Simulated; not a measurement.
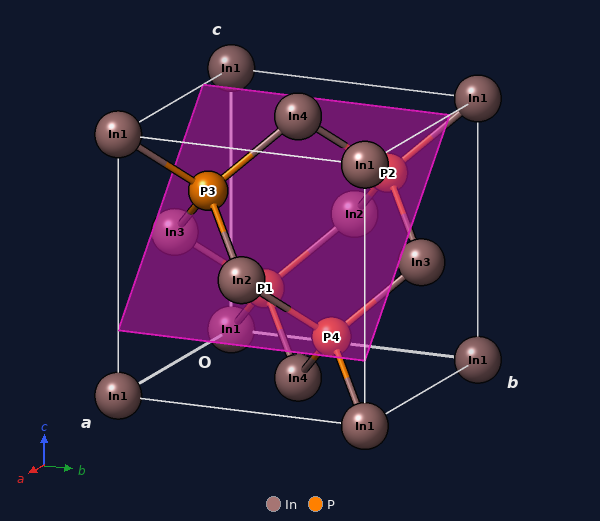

For InP, the geometry relaxed with DFT PBE, scalar-relativistic, plane waves, PAW; the starting structure was generated, so it need not be a known form of this composition: the shaded plane is a symmetry element of the crystal. Symmetry computed with spglib at a tolerance of 0.002 Å; standard conventional cell.

a = 5.960 Å, b = 5.960 Å, c = 5.960 Å, α = 90.00°, β = 90.00°, γ = 90.00°.

```tsv
atom	x	y	z
In1	0.0000	0.0000	0.0000
P1	0.2500	0.2500	0.2500
In2	0.0000	0.5000	0.5000
P2	0.2500	0.7500	0.7500
In3	0.5000	0.0000	0.5000
P3	0.7500	0.2500	0.7500
In4	0.5000	0.5000	0.0000
P4	0.7500	0.7500	0.2500
```

Is it a mirror or a glide plane, and what is the operation?

It is a glide plane with glide vector (1/4, 1/2, −1/4), parallel to (1 0 1), through (5/8, 1/2, 5/8): x, y, z → −z+3/2, y+1/2, −x+1.

Onto which atom does it carry each atom (up to whole multiples of a, b and c)?

In1 → In4, P1 → P2, In2 → In1, P2 → P3, In3 → In2, P3 → P4, In4 → In3, P4 → P1.

What is the crystal's space group?

F-43m (No. 216).

Timing: the PBE cell relaxation behind this (2 atoms in its input) took 6.1 s of wall time on one thread of Intel Xeon Platinum 8488C (Sapphire Rapids), with a peak memory of 0.41 GiB. The host was shared, and the program was a development build.
